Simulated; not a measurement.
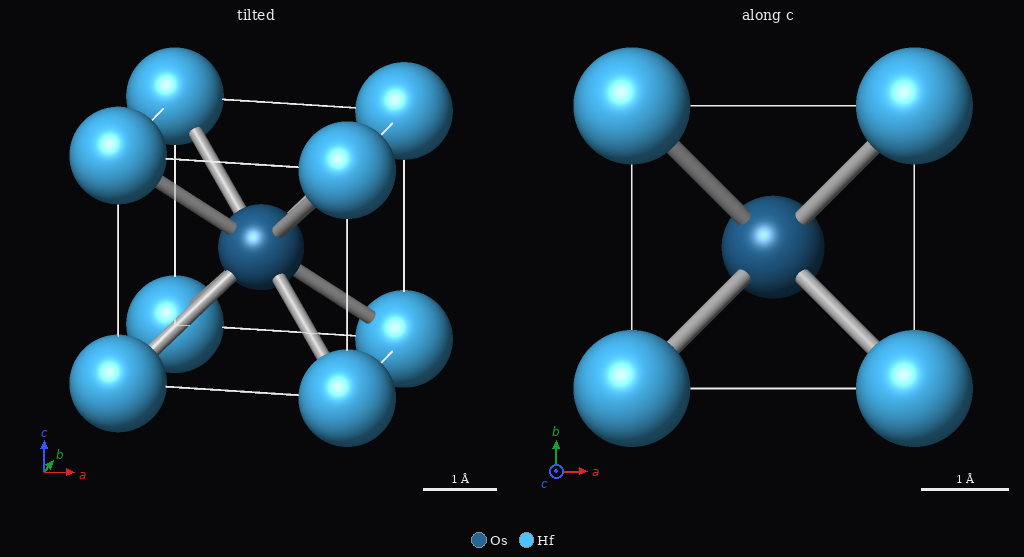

This ball-and-stick model is shown slightly off an axis and along the c axis. The conventional unit cell is drawn as a box. Cell: a = 3.26 Å, b = 3.26 Å, c = 3.26 Å, α = 90.00°, β = 90.00°, γ = 90.00°.

The geometry is that of a structure as deposited in the Crystallography Open Database, scaled to 102.1 % of the listed volume, without relaxation. A calculation with the program used it as input.

Give a description of the structure.

Answer. The structure is one of HfOs. The symmetry is that of Pm-3m (No. 221), on a primitive cubic lattice. This arrangement goes by the name caesium chloride (CsCl, B2) type. One cell contains 1 Hf, 1 Os, 2 atoms in all. Os is linked to eight Hf in a cubic arrangement at about 2.8 Å. Each Hf is bonded to eight Os in a cubic arrangement at about 2.8 Å. Some metal-metal contacts may not be counted. The bonds build a three-dimensional framework.

Theory: DFT, PAW plane waves, PBE, spin-orbit. Numerical settings: an energy cutoff of 420 eV, a 10×10×10 k-point grid, Fermi-Dirac smearing of 0.1 eV, no moments seeded, so the run stays non-magnetic, spinor wavefunctions.

Is the electronic structure metallic or gapped?

Answer. No gap: in this calculation bands cross the Fermi level.

Give the Bader charge of each element.

Answer. Hf +1.57 e; Os -1.57 e.

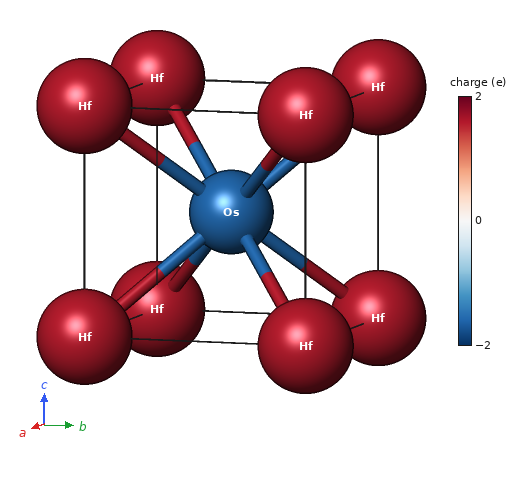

The atoms coloured by those charges. The run's cell of 2 atoms is drawn.

Does the calculation find this structure at rest?

Answer. Nearly. All forces vanish to within 0.01 eV/Å. The pressure is -0.3 GPa, so the cell would contract.

Run time: the run behind this (2 atoms in its input) took 25 s on 2 threads (processor not recorded). The program was a development build.
